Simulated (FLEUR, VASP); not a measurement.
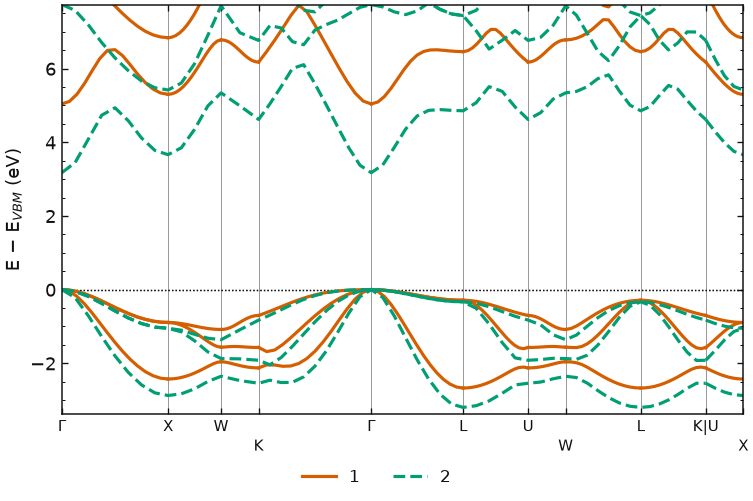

Band structures of zincblende MgS, space group F-43m (No. 216), 2 atoms in the primitive cell (cubic a = 5.666 Å), by two methods on the same cell. Each is counted from its own valence-band top.

Question: Which curve is which? The methods: LDA (FLEUR), TB-mBJ (VASP).

Answer: 1 is TB-mBJ (VASP); 2 is LDA (FLEUR). TB-mBJ (VASP) gives a gap of 5.04 eV along the path and LDA (FLEUR) gives a gap of 3.18 eV along the path.

Settings. TB-mBJ (VASP): VASP PAW PBE potentials, release 64 (S, Mg), no spin polarisation, no spin-orbit coupling, 8×8×8 k mesh, 520 eV cutoff, Gaussian smearing of 0.02 eV (VASP). LDA (FLEUR): all-electron, no spin polarisation, no spin-orbit coupling, 8×8×8 k mesh, Fermi-Dirac smearing of 0.05 eV (FLEUR MaX-R8.1 (later development tree)).

The two runs differ in program as well. The usual form of MgS is rocksalt. TB-mBJ (VASP): the PAW data sets were made with another functional. TB-mBJ (VASP): this is a model potential built to give gaps, with no total energy. LDA, GGA and most meta-GGA functionals understate gaps.
